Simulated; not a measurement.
V₄Bi₄O₁₅ (charge +2): nudged elastic band (part 3 of 3)

The same run, continued: V₄Bi₄O₁₅ (defect cell, 23 atoms in the cell, total charge +2); DFT PBE, scalar-relativistic, plane waves, PAW, no spin polarisation; cutoff 420 eV, 2×2×2 k-mesh, Gaussian smearing of 0.02 eV. The structure derives from a Materials Project entry.

Geometry of the input (Å; fractional positions):
```
-2.5835  -2.5835  5.8875
-2.5835  -2.5835  -5.8875
5.1669  -5.1669  0.0000
V  0.0063  -0.0805  0.4194
V  0.4884  0.5042  0.0121
V  0.4881  0.0101  0.7475
V  -0.0153  0.4834  0.2774
Bi -0.0080  0.0199  -0.0192
Bi 0.4565  0.4915  0.5253
Bi 0.5159  -0.0027  0.2437
Bi -0.0232  0.5305  0.7865
O  1.2324  0.1193  0.4984
O  0.4491  0.6412  0.1928
O  0.2234  0.8769  0.8370
O  0.7214  0.3720  0.3296
O  0.5920  0.2824  0.7116
O  0.0989  0.7810  0.2587
O  0.8607  0.0073  0.2721
O  0.3470  0.5117  0.8151
O  0.6534  0.9936  0.9189
O  0.1087  0.4500  0.4689
O  0.8616  0.7519  0.5896
O  0.3773  0.2410  0.0794
O  0.5072  0.8846  0.5477
O  0.0121  0.3785  0.0703
O  0.7744  0.6367  0.9725
```

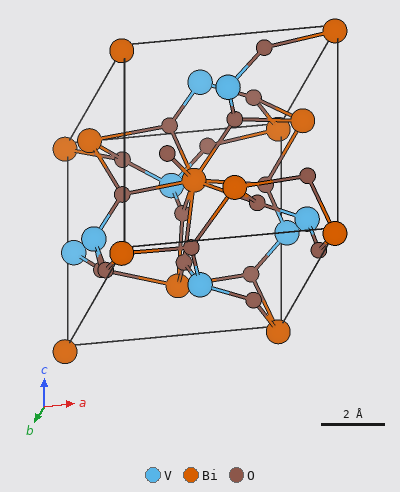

Fig. 1: The starting structure (ball-and-stick view of the cell of the calculation, seen at an oblique angle).

### Output, continued
```
  k-point 3: bands = ["-56.5984", "-56.4242", "-56.1772", "-56.1415", "-30.5876", "-30.5038", "-30.4101", "-30.4014", "-30.3546", "-30.2501", "-30.1308", "-30.0894", "-30.0858", "-30.0582", "-30.0546", "-30.0073", "-14.0494", "-13.9894", "-13.9100", "-13.8933", "-13.8816", "-13.8716", "-13.8596", "-13.8401", "-13.8326", "-13.8312", "-13.8208", "-13.8147", "-13.8022", "-13.7927", "-13.7898", "-13.7801", "-13.7475", "-13.7407", "-13.7308", "-13.7187", "-9.8919", "-9.5250", "-9.1743", "-9.0174", "-8.9242", "-8.7851", "-8.7196", "-8.6506", "-8.5693", "-8.5250", "-8.4541", "-8.4293", "-8.2948", "-8.2484", "-8.1606", "-1.4190", "-1.2708", "-0.9318", "-0.7658", "3.0774", "3.1519", "3.2151", "3.4150", "3.5255", "3.6070", "3.8027", "3.8965", "3.9655", "4.0115", "4.2165", "4.3401", "4.5123", "4.6275", "4.6920", "4.7558", "4.8352", "4.9590", "4.9963", "5.0225", "5.1085", "5.1705", "5.3450", "5.3784", "5.4980", "5.5627", "5.7164", "5.7748", "5.8456", "6.0058", "6.1058", "6.1952", "6.2985", "6.4253", "6.5367", "6.6919", "6.7639", "6.7970", "6.9049", "6.9843", "7.1218", "7.2485", "7.3096", "7.5105", "7.5975", "10.0154", "10.3022", "10.5297", "10.6412", "10.7498", "10.8833", "11.0312", "11.1495", "11.2214", "11.3355", "11.5541", "11.7614", "11.9312", "12.0290", "12.1490", "12.2145", "12.3400", "12.5585", "12.7109", "12.8092", "12.9555", "13.1117", "13.3382"]
this run last wrote the band of iteration 19 to [file]; this run last wrote the band within `neb.f_tol` of iteration 15 to [file]
--- NEB band (7 images, 19 band iterations, 900 SCF iterations) ---
  forward barrier  = 0.626115 eV
  backward barrier = 0.455333 eV
  lagrangian_above_aufbau_ev (what the smearing adds, to first order; not taken off the barriers): saddle image +0.000000 eV, end points +0.000000 and +0.000000 eV
  climbing image's point = of an order that was not read
  energies are F+E_penalty+E_count in eV, relative to image 0
  image     s (Å)  Δ vs image 0  max|band force component| (eV/Å)
      0    0.0000      0.000000                                 —
      1    0.6464      0.101710                          2.823e-2
      2    1.2927      0.298209                          4.286e-2
  *   3    1.9391      0.626115                          2.979e-2
      4    2.7321      0.418673                          4.519e-2
      5    3.5251      0.280415                          2.036e-2
      6    4.3182      0.170782                                 —
  climbing-image geometry (image 3):
  cell:  # Å, volume = 314.3596 Å³
    - [-2.5834678445, -2.5834678445, 5.8874966706]
    - [-2.5834678445, -2.5834678445, -5.8874966706]
    - [5.166935689, -5.166935689, 0.0]
  atoms:
    - { symbol: V, position: [0.03519232409099973, 0.01667918731228321, 0.42179869227045164] }
    - { symbol: V, position: [0.4900405662522913, 0.49893723173515525, 0.0018375207094404877] }
    - { symbol: V, position: [0.4868692260470994, 0.005081546624040367, 0.7407154239480729] }
    - { symbol: V, position: [-0.00527576636790042, 0.4776775537267045, 0.2867281867620563] }
    - { symbol: Bi, position: [-0.023287903716976928, 0.00425149367086429, -0.05562356633571271] }
    - { symbol: Bi, position: [0.4720129915666603, 0.4846061998660257, 0.514554579282564] }
    - { symbol: Bi, position: [0.49802055615652074, -0.011668354428640032, 0.2515177297995758] }
    - { symbol: Bi, position: [-0.005645041324487843, 0.5242794896703767, 0.7938075508486055] }
    - { symbol: O, position: [1.3152116100102074, 0.13096495491788585, 0.4430490502476242] }
    - { symbol: O, position: [0.43887556023296204, 0.6210982723257547, 0.18759562033610225] }
    - { symbol: O, position: [0.22244643840054618, 0.8685109961502306, 0.8380355643103335] }
    - { symbol: O, position: [0.7347026486426034, 0.37003266981353394, 0.3437013739625572] }
    - { symbol: O, position: [0.598197892233847, 0.2788409442090253, 0.710512224395211] }
    - { symbol: O, position: [0.09429985159445547, 0.7554386685782588, 0.31660058822143694] }
    - { symbol: O, position: [0.8589857328593713, -0.019834761325171535, 0.24234584187678287] }
    - { symbol: O, position: [0.33203242523692567, 0.48933086340972654, 0.8067480625207335] }
    - { symbol: O, position: [0.6448151103745262, 0.9767283187372887, 0.9075625604581141] }
    - { symbol: O, position: [0.10011249921285084, 0.34319266259910075, 0.4449338270665232] }
    - { symbol: O, position: [0.9087107351441376, 0.9107398111093713, 0.6135267283000365] }
    - { symbol: O, position: [0.403486966737762, 0.2425892680768214, 0.06582245400384676] }
    - { symbol: O, position: [0.49805502902848786, 0.8697705449013066, 0.5441355746373467] }
    - { symbol: O, position: [-0.000607905639620071, 0.394855740198764, 0.0626214285858216] }
    - { symbol: O, position: [0.7781791986267312, 0.6433274436212935, 0.9483434701924763] }
```

### The last band as extended XYZ (Å, eV, eV/Å)
```
23
Lattice="-2.5835 -2.5835 5.8875 -2.5835 -2.5835 -5.8875 5.1669 -5.1669 0.0000" Properties=species:S:1:pos:R:3:forces:R:3 image=0 energy=-69773.92899
V     2.3589   -1.9756    0.5106    0.0030   0.0044  -0.0088
V    -2.5019   -2.6266   -0.0929   -0.0077  -0.0052   0.0030
V     2.5753   -5.1494    2.8143    0.0130  -0.0010  -0.0027
V     0.2242   -2.6426   -2.9362   -0.0016   0.0007  -0.0017
Bi   -0.1301    0.0682   -0.1642    0.0030   0.0069   0.0037
Bi    0.2650   -5.1635   -0.2058   -0.0038  -0.0035  -0.0036
Bi   -0.0664   -2.5852    3.0533    0.0050   0.0048  -0.0013
Bi    2.7531   -5.3743   -3.2598    0.0073  -0.0011   0.0022
O    -0.9166   -6.0674    6.5538   -0.0011   0.0008  -0.0012
O    -1.8206   -3.8131   -1.1307    0.0028  -0.0060  -0.0036
O     1.4824   -7.1673   -3.8474   -0.0009  -0.0020   0.0014
O    -1.1217   -4.5277    2.0572   -0.0037  -0.0032   0.0015
O     1.4177   -5.9357    1.8223   -0.0028   0.0031  -0.0011
O    -0.9364   -3.6099   -4.0161   -0.0025  -0.0019  -0.0027
O    -0.8366   -3.6483    5.0242    0.0046  -0.0069   0.0074
O     1.9931   -6.4298   -0.9699   -0.0005   0.0063  -0.0038
O     0.4927   -9.0029   -2.0026   -0.0018  -0.0025   0.0043
O     0.9795   -3.8661   -2.0090    0.0002   0.0041   0.0024
O    -1.1219   -7.2150    0.6454   -0.0135  -0.0010  -0.0014
O    -1.1872   -2.0074    0.8024    0.0091   0.0028   0.0042
O    -0.7656   -6.4258   -2.2223   -0.0044   0.0067   0.0055
O    -0.6455   -1.3724   -2.1571   -0.0021  -0.0044  -0.0058
O     1.3792   -8.6701    0.8105   -0.0017  -0.0017   0.0020
23
Lattice="-2.5835 -2.5835 5.8875 -2.5835 -2.5835 -5.8875 5.1669 -5.1669 0.0000" Properties=species:S:1:pos:R:3:forces:R:3 image=1 energy=-69773.82728
V     2.2636   -2.0175    0.4800    0.0306   0.0301   0.0490
V    -2.5086   -2.6052   -0.0827   -0.0215   0.0082   0.0058
V     2.5736   -5.1376    2.8076    0.0043   0.0056  -0.0117
V     0.2718   -2.6479   -2.8678    0.0006  -0.0184  -0.0323
Bi   -0.1539    0.2389   -0.1743    0.0171  -0.0345   0.0188
Bi    0.2321   -5.1670   -0.1906   -0.0009  -0.0116  -0.0203
Bi   -0.0349   -2.5995    3.0364   -0.0033   0.0070   0.0054
Bi    2.7634   -5.4314   -3.1685   -0.0215   0.0080  -0.0425
O    -1.2205   -5.9982    6.6692    0.0804  -0.0033  -0.0424
O    -1.7897   -3.7871   -1.1025    0.0025  -0.0220  -0.0141
O     1.5057   -7.1710   -3.8265   -0.0242  -0.0142  -0.0013
O    -1.0635   -4.5709    2.1160   -0.0274  -0.0035  -0.0052
O     1.4319   -5.9331    1.8256   -0.0025  -0.0065   0.0018
O    -0.7929   -3.6251   -3.9678   -0.0851   0.0470   0.0054
O    -0.8998   -3.5958    5.0416    0.0073  -0.0189  -0.0122
O     2.0258   -6.3724   -0.9751   -0.0099  -0.0268   0.0020
O     0.5068   -8.9564   -1.9856   -0.0025  -0.0183   0.0084
O     1.0314   -3.8279   -1.8766   -0.0285  -0.0484  -0.0635
O    -1.2650   -7.5016    0.3988    0.0584   0.1070   0.1061
O    -1.2643   -2.0132    0.8758    0.0148   0.0009  -0.0210
O    -0.7510   -6.3934   -2.2454   -0.0173  -0.0009   0.0062
O    -0.6625   -1.3470   -2.1992    0.0008   0.0198   0.0463
O     1.3379   -8.6520    0.7984    0.0278  -0.0064   0.0115
23
Lattice="-2.5835 -2.5835 5.8875 -2.5835 -2.5835 -5.8875 5.1669 -5.1669 0.0000" Properties=species:S:1:pos:R:3:forces:R:3 image=2 energy=-69773.63078
V     2.1792   -2.1073    0.3931    0.1075   0.1387   0.2539
V    -2.5320   -2.5826   -0.0626   -0.0243   0.0023   0.0093
V     2.5734   -5.1166    2.8238    0.0387  -0.0280  -0.0137
V     0.2978   -2.6690   -2.8383    0.0259   0.0307  -0.0207
Bi   -0.2208    0.3289   -0.1674    0.0027   0.0122   0.0426
Bi    0.2103   -5.1345   -0.1556   -0.0119  -0.0006  -0.0490
Bi   -0.0209   -2.6043    3.0311   -0.0461  -0.0203   0.0416
Bi    2.7735   -5.4442   -3.1086   -0.0106  -0.0154  -0.0242
O    -1.4188   -5.9741    6.7926    0.0131   0.0566  -0.1364
O    -1.7784   -3.7482   -1.0735    0.0025  -0.0475  -0.0087
O     1.5227   -7.1551   -3.8056   -0.0185   0.0006   0.0040
O    -1.0364   -4.5827    2.1581    0.0057   0.0166   0.0192
O     1.4333   -5.9130    1.8470    0.0078   0.0303  -0.0029
O    -0.6004   -3.7382   -3.9564   -0.0597   0.0667  -0.0238
O    -0.9330   -3.5318    5.0805   -0.0255  -0.0812  -0.0665
O     2.0437   -6.3192   -0.9543   -0.0069  -0.0225  -0.0083
O     0.5120   -8.9216   -1.9714    0.0083  -0.0316   0.0107
O     1.0903   -3.6932   -1.6979   -0.0510  -0.1834  -0.1871
O    -1.4332   -7.7789    0.1162    0.0611   0.0687   0.0834
O    -1.3232   -2.0114    0.9346   -0.0238   0.0002  -0.0031
O    -0.7292   -6.3581   -2.2328   -0.0311   0.0191  -0.0190
O    -0.6803   -1.3533   -2.2552    0.0009   0.0023   0.0787
O     1.2737   -8.6083    0.7960    0.0352  -0.0146   0.0199
23
Lattice="-2.5835 -2.5835 5.8875 -2.5835 -2.5835 -5.8875 5.1669 -5.1669 0.0000" Properties=species:S:1:pos:R:3:forces:R:3 image=3 energy=-69773.30288
V     2.0454   -2.3134    0.1090   -0.0118  -0.0108   0.0042
V    -2.5455   -2.5645   -0.0524   -0.0046   0.0299   0.0034
V     2.5563   -5.0982    2.8365   -0.0075  -0.0092  -0.0128
V     0.2611   -2.7019   -2.8434    0.0149   0.0027   0.0045
Bi   -0.2382    0.3366   -0.1621   -0.0072  -0.0068  -0.0111
Bi    0.1873   -5.1301   -0.0741    0.0037   0.0072  -0.0004
Bi    0.0431   -2.5561    3.0008    0.0028   0.0043  -0.0022
Bi    2.7617   -5.4414   -3.1199   -0.0008   0.0062   0.0077
O    -1.4469   -6.0254    6.9722    0.0090  -0.0062  -0.0002
O    -1.7691   -3.7077   -1.0728    0.0105  -0.0115  -0.0074
O     1.5116   -7.1485   -3.8037   -0.0018  -0.0064   0.0019
O    -1.0782   -4.6299    2.1470   -0.0062  -0.0071  -0.0015
O     1.4054   -5.9370    1.8802    0.0043   0.0005   0.0049
O    -0.5594   -3.8311   -3.8925   -0.0125  -0.0060  -0.0054
O    -0.9157   -3.4201    5.1741    0.0051   0.0020  -0.0021
O     2.0465   -6.2904   -0.9261    0.0035  -0.0071   0.0060
O     0.5001   -8.8785   -1.9541    0.0039   0.0076   0.0012
O     1.1537   -3.4442   -1.4311   -0.0016   0.0063   0.0009
O    -1.5304   -7.8705   -0.0119    0.0021   0.0055   0.0025
O    -1.3290   -2.0092    0.9473   -0.0078  -0.0034  -0.0076
O    -0.7222   -6.3452   -2.1885   -0.0003   0.0034   0.0070
O    -0.6950   -1.3421   -2.3283    0.0013   0.0012   0.0025
O     1.2276   -8.5724    0.7939    0.0009  -0.0023   0.0039
23
Lattice="-2.5835 -2.5835 5.8875 -2.5835 -2.5835 -5.8875 5.1669 -5.1669 0.0000" Properties=species:S:1:pos:R:3:forces:R:3 image=4 energy=-69773.51032
V     2.0043   -2.5700   -0.2664   -0.0151  -0.0524  -0.0787
V    -2.5412   -2.5416    0.0113    0.0039   0.0244   0.0071
V     2.5678   -5.0957    2.8935   -0.0237  -0.0456   0.0062
V     0.1910   -2.6127   -2.8514   -0.0060   0.0391  -0.0031
Bi   -0.1602    0.3227   -0.0706    0.0174  -0.0154  -0.0047
Bi    0.0798   -5.1603    0.0486   -0.0215  -0.0075   0.0227
Bi    0.0825   -2.4658    3.0029    0.0061   0.0141  -0.0028
Bi    2.7206   -5.4266   -3.0255    0.0108   0.0297   0.0377
O    -1.4995   -5.9212    6.8807   -0.0040   0.0247  -0.0279
O    -1.7258   -3.7122   -0.9752    0.0262  -0.0071   0.0182
O     1.5091   -7.1280   -3.7580    0.0051  -0.0015  -0.0032
O    -1.1686   -4.6234    2.0295   -0.0274  -0.0073  -0.0272
O     1.3702   -5.8757    1.9391    0.0066   0.0220   0.0234
O    -0.8026   -3.6389   -3.7251   -0.0579   0.0358   0.0251
O    -0.8211   -3.5224    5.1976    0.0293  -0.0267   0.0011
O     2.0388   -6.3050   -0.8857    0.0041  -0.0114   0.0161
O     0.5333   -8.8837   -1.9099    0.0142   0.0076   0.0077
O     1.1977   -3.5606   -1.5985    0.0087  -0.0351  -0.0480
O    -1.5378   -8.0666   -0.1096    0.0068  -0.0504  -0.0318
O    -1.3617   -1.9481    1.0299   -0.0126   0.0108   0.0110
O    -0.7084   -6.3218   -2.1784    0.0078   0.0159   0.0099
O    -0.6721   -1.2391   -2.2359    0.0142   0.0280   0.0223
O     1.2401   -8.5290    0.8637    0.0069   0.0083   0.0189
23
Lattice="-2.5835 -2.5835 5.8875 -2.5835 -2.5835 -5.8875 5.1669 -5.1669 0.0000" Properties=species:S:1:pos:R:3:forces:R:3 image=5 energy=-69773.64858
V     1.9813   -2.7116   -0.3963   -0.0181  -0.0452  -0.0236
V    -2.5429   -2.5126    0.0494    0.0027   0.0136   0.0007
V     2.6145   -5.0667    2.9841    0.0328   0.0249   0.0096
V     0.0744   -2.5762   -2.8692   -0.0339   0.0024  -0.0091
Bi   -0.0590    0.2766    0.0376    0.0233  -0.0152   0.0444
Bi    0.0068   -5.1574    0.0627   -0.0146   0.0077  -0.0131
Bi    0.0526   -2.4586    3.0756    0.0053   0.0135   0.0107
Bi    2.7310   -5.3436   -2.9333    0.0043  -0.0004   0.0163
O    -1.4869   -5.9021    6.8374    0.0141   0.0072  -0.0222
O    -1.7147   -3.7343   -0.9085    0.0128  -0.0187   0.0132
O     1.4734   -7.0094   -3.7612   -0.0136   0.0301  -0.0004
O    -1.2752   -4.6494    1.9946   -0.0211  -0.0103  -0.0155
O     1.3817   -5.8143    2.0754   -0.0011   0.0118   0.0319
O    -1.0654   -3.4608   -3.7321   -0.0542   0.0424  -0.0022
O    -0.6924   -3.6297    5.1723    0.0329  -0.0257  -0.0043
O     2.0443   -6.2946   -0.8500    0.0039   0.0021   0.0075
O     0.6896   -8.8692   -1.8649    0.0479  -0.0050   0.0096
O     1.0381   -3.6289   -1.6825   -0.0384  -0.0189  -0.0248
O    -1.6066   -8.4166   -0.4213   -0.0099  -0.0904  -0.0841
O    -1.3762   -1.9097    1.0763   -0.0042   0.0092   0.0076
O    -0.6517   -6.2681   -2.0956    0.0198   0.0153   0.0188
O    -0.6412   -1.1668   -2.1605    0.0073   0.0207   0.0167
O     1.2272   -8.4266    0.9234    0.0019   0.0290   0.0124
23
Lattice="-2.5835 -2.5835 5.8875 -2.5835 -2.5835 -5.8875 5.1669 -5.1669 0.0000" Properties=species:S:1:pos:R:3:forces:R:3 image=6 energy=-69773.75821
V     1.9811   -2.8321   -0.4634   -0.0171   0.0177   0.0070
V    -2.5527   -2.4882    0.0731    0.0089  -0.0024  -0.0082
V     2.6640   -5.0075    3.0294   -0.0022  -0.0016  -0.0024
V    -0.0292   -2.5548   -2.8725    0.0073  -0.0157  -0.0110
Bi   -0.0440    0.2303    0.2055    0.0029  -0.0087   0.0075
Bi   -0.0619   -5.1725    0.0488   -0.0025   0.0064   0.0104
Bi   -0.0145   -2.4367    3.1719    0.0038   0.0053  -0.0080
Bi    2.8201   -5.1782   -2.8503    0.0036  -0.0026   0.0017
O    -1.4328   -5.9260    6.8138    0.0061   0.0037   0.0033
O    -1.7253   -3.7694   -0.8600   -0.0045   0.0070   0.0017
O     1.4038   -6.8450   -3.8050   -0.0030  -0.0018   0.0019
O    -1.4052   -4.7111    1.9399   -0.0020  -0.0005   0.0026
O     1.4014   -5.7799    2.1745    0.0071   0.0074   0.0100
O    -1.3034   -3.3387   -3.6838   -0.0046  -0.0034   0.0007
O    -0.5682   -3.7352    5.2256   -0.0031  -0.0035  -0.0021
O     2.0444   -6.3166   -0.8427   -0.0041  -0.0073  -0.0014
O     0.8343   -8.8043   -1.8698   -0.0090   0.0090  -0.0027
O     0.9080   -3.6412   -1.7176   -0.0034  -0.0016  -0.0047
O    -1.7027   -8.7941   -0.7291    0.0142  -0.0041  -0.0023
O    -1.3588   -1.8546    1.0768    0.0039   0.0008   0.0016
O    -0.6255   -6.2472   -1.9996    0.0035  -0.0182  -0.0116
O    -0.5746   -1.1025   -2.1159   -0.0005   0.0141   0.0090
O     1.2107   -8.3294    0.9704   -0.0054  -0.0002  -0.0032
```

### Summary

| quantity | value |
| --- | --- |
| outcome | converged |
| highest image above the start | 0.626 eV |
| highest image above the end | 0.455 eV |
| electrons treated | 200 |
| hardware | 4 threads of Intel Xeon @ 2.50GHz (Skylake/Cascade Lake), 64 GiB of memory available, shared host |
| wall time | 10 min (CPU time 32 min) |
| peak memory | 1.6 GiB |

Spin–orbit coupling is left out, which matters for Bi. Whether the highest image is a saddle point, and of what order, was not checked.
